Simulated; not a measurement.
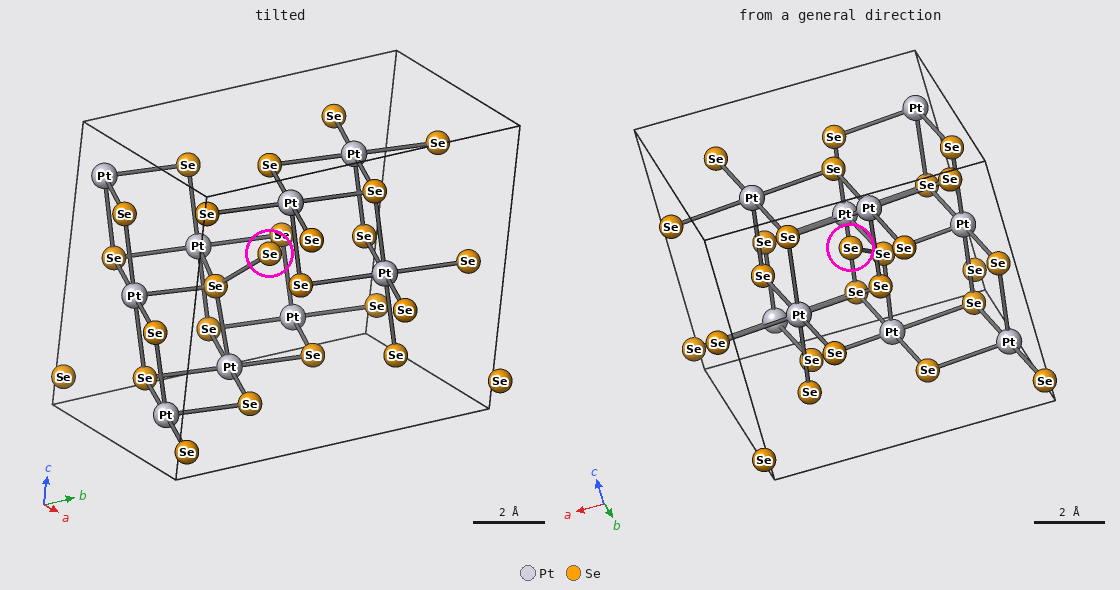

Figure: ball-and-stick view slightly off an axis and from a general direction. The supercell is outlined; an atom on or near a face, edge or corner is repeated at each equivalent position. The host is PtSe$_{2}$, in a cell of 27 sites, and the cell is neutral. A ring marks the defect's site.

Q: How does this supercell depart from the perfect host?

A: An interstitial selenium atom. It is bonded to one Se at about 2.3 Å.

The atoms were relaxed in the host's cell with DFT PBE, scalar-relativistic, plane waves, PAW.

Run time: the PBE relaxation behind this (28 atoms in its input) took 4.2 min on 4 threads of Arm Neoverse V2, with a peak memory of 3.7 GiB. The machine was shared, and the program was a development build.
